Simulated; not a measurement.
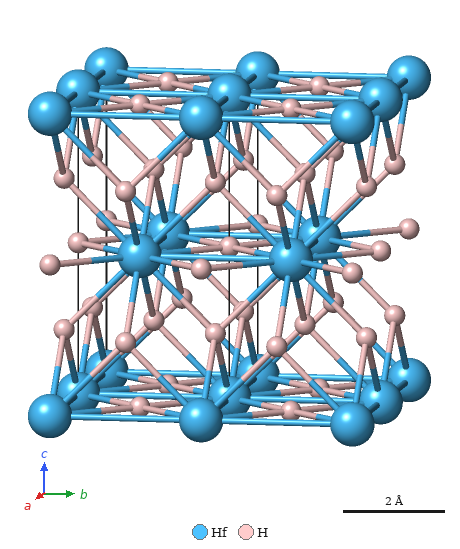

Reference structure: a symmetric starting cell of HfH₃. The picture is a ball-and-stick view of the conventional cell (2 times the calculation's cell), repeated 2 × 2 × 1 with one cell outlined, seen slightly off an axis. Lengths and directions refer to the drawn axes.

Computed with an electronic-structure code, DFT PBEsol, scalar-relativistic, plane waves, PAW. (plane-wave cutoff 420 eV; k-point mesh 20 × 20 × 20; occupations gaussian; smearing width 0.1 eV; no spin polarisation)

Now this is done to it. The cell is strained by +6.5 % along c and +0.5 % across it (volume +7.4 %), the atoms keeping their fractional coordinates. No relaxation follows. The starting cell wasn't computed here and needn't be at equilibrium, so the pressure needn't be due to the change alone.

Q: Predict the response.

A: Near-neighbour distances before and after: H–Hf 2.154 → 2.169 to 2.227 Å, Hf–Hf 3.053 → 3.067 Å. The space group stays I4/mmm (No. 139). The pressure is −10.6 GPa (not all of it need come from the change, since the unchanged cell can be under pressure at this level too). The principal stresses (compression positive) are −18.0 GPa along c and −6.9 GPa across it. All forces vanish by symmetry.

Drawn alike, the variant:

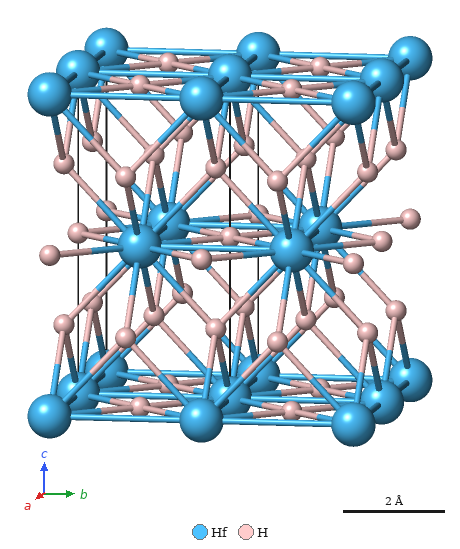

Cost: the PBEsol single point behind this (4 atoms in its input) took 44 s (wall time) on one thread (processor not recorded). Command: `dft run input.yaml --threads 1 --pin off --max-ram 1331MiB --backend cpu --events-out ev --progress --plain --runs-dir out`. The program was a development build.
